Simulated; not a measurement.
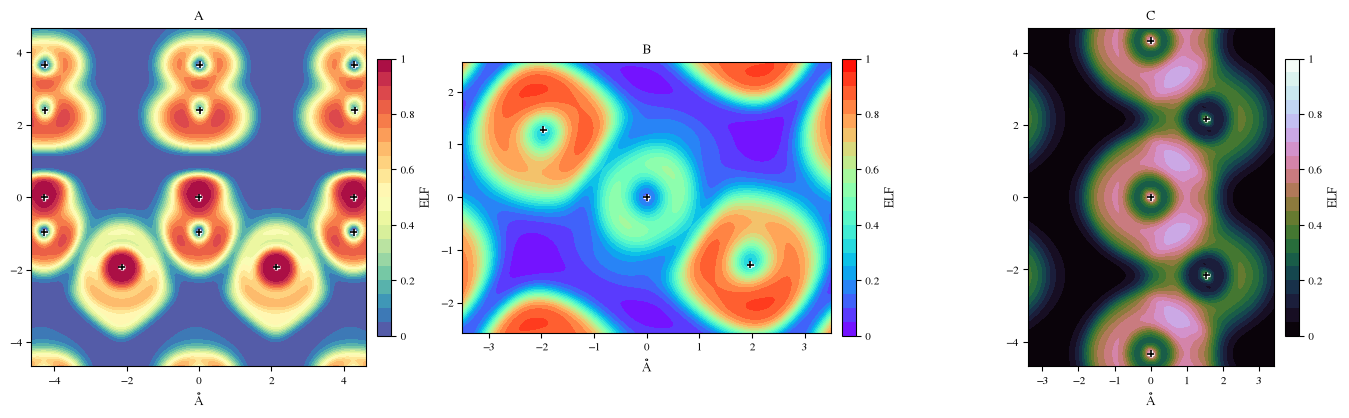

The ELF of 3 systems, each on a plane through atoms (crosses mark nuclei in the plane).

Level of theory: Kohn-Sham DFT of a periodic cell, PBE, all-electron PAW datasets made for the crystal.

System 1: HPbNO4, the (011) plane of the conventional cell. Space group P1; a generated structure, not necessarily the stable one.

System 2: MoS2, the (010) plane of the conventional cell. Space group C2/m; a generated structure, not necessarily the stable one; built by placing these elements on a known structure type; not relaxed (largest force 1.2 eV/Å); computed pressure about −4 GPa in this cell.

System 3: GaSb, the (011) plane of the conventional cell. Space group F-43m; computed pressure about 2 GPa in this cell.

```yaml
crystal:
  lattice:
    - [6.11800, 0.00000, 0.00000]
    - [0.00000, 0.00000, -6.11800]
    - [0.00000, 6.11800, 0.00000]
  atoms:
    - { symbol: Sb, position: [0.75000, 0.75000, 0.25000] }
    - { symbol: Sb, position: [0.25000, 0.75000, 0.75000] }
    - { symbol: Sb, position: [0.25000, 0.25000, 0.25000] }
    - { symbol: Sb, position: [0.75000, 0.25000, 0.75000] }
    - { symbol: Ga, position: [0.50000, 0.50000, 0.00000] }
    - { symbol: Ga, position: [0.00000, 0.50000, 0.50000] }
    - { symbol: Ga, position: [0.00000, 0.00000, 0.00000] }
    - { symbol: Ga, position: [0.50000, 0.00000, 0.50000] }
```

### Which map belongs to which system?

Panel A is system 1, HPbNO4: the plane holds H, Pb, N and O. O–H (0.97 Å): the ELF climbs to about 1 towards the hydrogen, as it does in any bond to H; an ordinary covalent bond to hydrogen. Panel B is system 2, MoS2: the plane holds Mo and S. Mo–S (2.35 Å): the ELF peaks at about 0.85 in the valence shell of S, 0.8 Å from its nucleus, and is about 0.45 at the midpoint. Panel C is system 3, GaSb: the plane holds Sb and Ga. Ga–Sb (2.65 Å): the ELF peaks at about 0.75 between the atoms.

Cost: 3 timed runs behind this (inputs of 2 to 7 atoms) took 9.2 to 51 s of wall time each, on 1 to 8 threads of various Intel Xeon processors. Launch command of the longest: `dft run input.yaml --threads 8 --pin off --max-ram 24576MiB --backend cpu --events-out ev --progress --plain --runs-dir out`. The hosts were shared with other jobs. The program was a development build.
